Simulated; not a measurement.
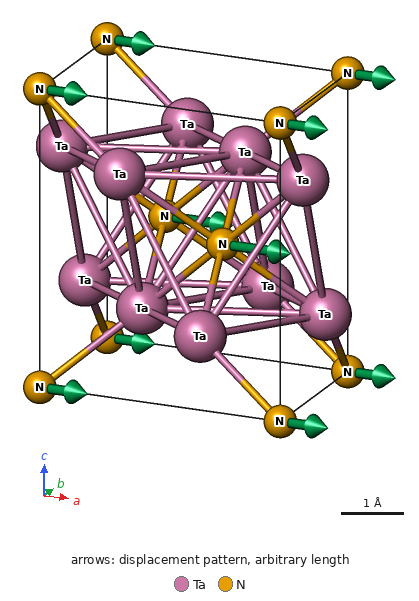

One vibrational mode of crystalline Ta₂N at the zone centre. The green arrows are the displacements of the atoms (eigenvector over the root of the mass), of arbitrary overall length and sign. The picture is a ball-and-stick view of the cell of the calculation, seen slightly off an axis.

Level of theory: DFT PBEsol, scalar-relativistic, plane waves, PAW. Settings: plane-wave cutoff 420 eV; k-point mesh 12 × 12 × 8; occupations fermi dirac; smearing width 0.15 eV; no spin polarisation.

The frequencies depend somewhat on the k-mesh and the smearing.

**What mode is this, and where does it lie in the spectrum?**

This is the E_u mode (doubly degenerate; one member of the set is drawn) at 16.6 THz, optical level 10 of 14, counted from below (close levels taken together), infrared-active by symmetry. The Ta atoms hardly move; it stretches short N–Ta bonds (2.15 Å); the kinetic energy is shared as N 95 %, Ta 5 %. In this calculation the crystal has no gap, so free carriers would screen its infrared response.

A run of the PBEsol phonon calculation behind this took 25 min on 4 threads of Intel Xeon 6975P-C (Granite Rapids), with a peak memory of 7.6 GiB. The command was `dft run input.yaml --threads 4 --pin off --max-ram 12288MiB --backend cpu --events-out ev --progress --plain --runs-dir out`. The host was shared with other jobs. The program was a development build.
